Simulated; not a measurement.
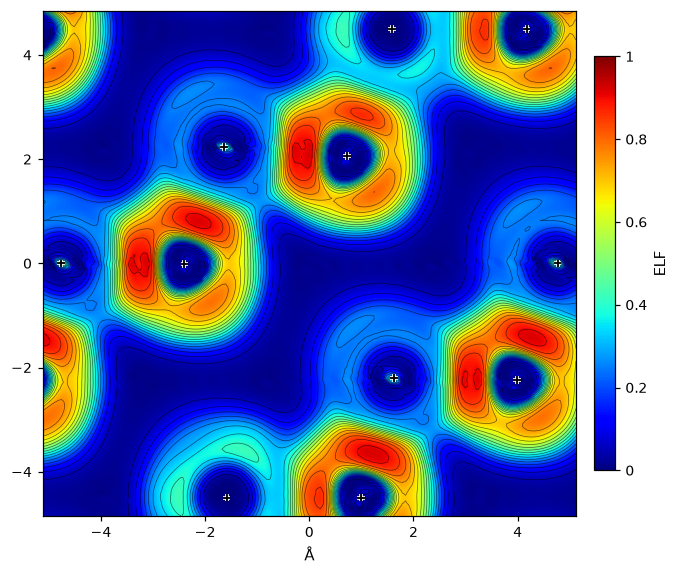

The ELF on a plane through atoms (crosses mark nuclei in the plane).

Theory: DFT PBE, scalar-relativistic, plane waves, PAW.

Candidates:
A. LuSi31 (cell with a defect), a = 9.47 Å, b = 9.47 Å, c = 9.47 Å, α = 109.47°, β = 109.47°, γ = 109.47°. Spin-polarised.
B. Ga15P16Pb (cell charge +1, with a compensating background) (cell with a defect), a = 9.54 Å, b = 9.54 Å, c = 9.54 Å, α = 109.47°, β = 109.47°, γ = 109.47°. 
C. Ti9PO20 (cell with a defect), a = 7.72 Å, b = 7.72 Å, c = 7.72 Å, α = 102.18°, β = 113.24°, γ = 113.24°. Spin-polarised.

Which candidate gave the map?

Candidate B: Ga15P16Pb on the (101̄) plane of the calculation cell, which holds Pb, Ga and P. Ga–P (2.37 Å): the ELF peaks at about 0.90 in the valence shell of P, 0.7 Å from its nucleus, and is about 0.75 at the midpoint. P–Pb (2.58 Å): the ELF peaks at about 0.85 in the valence shell of P, 0.9 Å from its nucleus, and is about 0.55 at the midpoint.

Run times: 3 timed runs behind this (PBE relaxation; inputs of 30 to 32 atoms) took 24 s to 2.2 min of wall time each, on 8 threads of Arm Neoverse V1 or Arm Neoverse V2. The hosts were shared, and the program was a development build.
